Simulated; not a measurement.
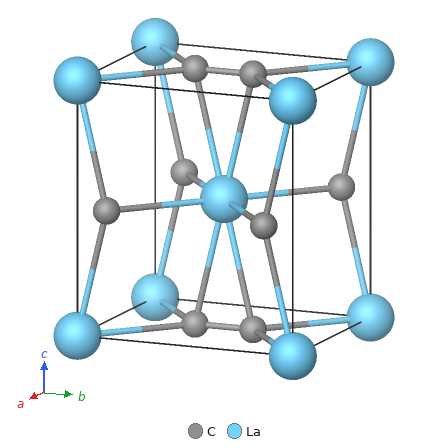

System: LaC₂, space group Immm (No. 71). The picture shows the conventional cell.

Structure:
```cif
data_structure
_symmetry_space_group_name_H-M 'P 1'
_symmetry_Int_Tables_number 1
_cell_length_a 4.1082
_cell_length_b 4.1082
_cell_length_c 4.1082
_cell_angle_alpha 122.104
_cell_angle_beta 108.433
_cell_angle_gamma 98.763
_cell_volume 51.10
loop_
_atom_site_label
_atom_site_type_symbol
_atom_site_fract_x
_atom_site_fract_y
_atom_site_fract_z
_atom_site_occupancy
C1 C 0.63486 0.50000 0.13486 1
C2 C 0.36514 0.50000 0.86514 1
La1 La 0.00000 0.00000 0.00000 1
```

Method: plane-wave density functional theory, PAW datasets, Gaussian smearing 0.15 eV: harmonic lattice thermodynamics at fixed volume from displacements in the supercell given. Level: PBEsol, no spin polarisation.

```json
{"setting": "PAW set", "value": "soft_2"}
{"setting": "wave cutoff", "value": "420 eV"}
{"setting": "k mesh of unit cell", "value": "12×12×12"}
{"setting": "supercell", "value": "(2, 2, 2)"}
```

Describe the result: the phonon free energy against temperature. The temperature takes the values 100, 200, 300, 400, 500, 600, 700, 800, 900, 1000 K.

The phonon free energy falls from 70 meV/atom at temperature 100 K to −249 meV/atom at 1000 K. The zero point phonon energy is 72.5 meV/atom.

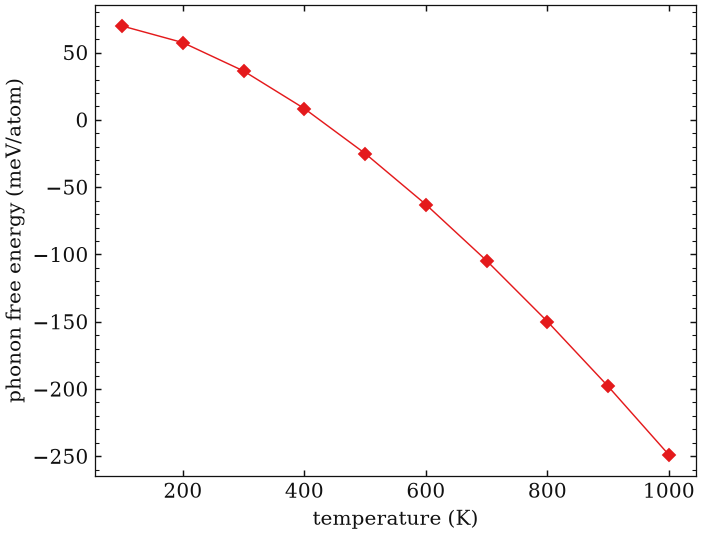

Caveats: a metal or a gap under 0.1 eV, low and unstable modes depend on mesh and smearing.

Run time: the PBEsol phonon run behind this took 4 min (wall time) on 4 threads of Intel Xeon Platinum 8488C (Sapphire Rapids), with a peak memory of 3.9 GiB. Command: `dft run input.yaml --threads 4 --pin off --max-ram 8192MiB --backend cpu --events-out ev --progress --plain --runs-dir out`. The host was shared with other jobs. The program was a development build.
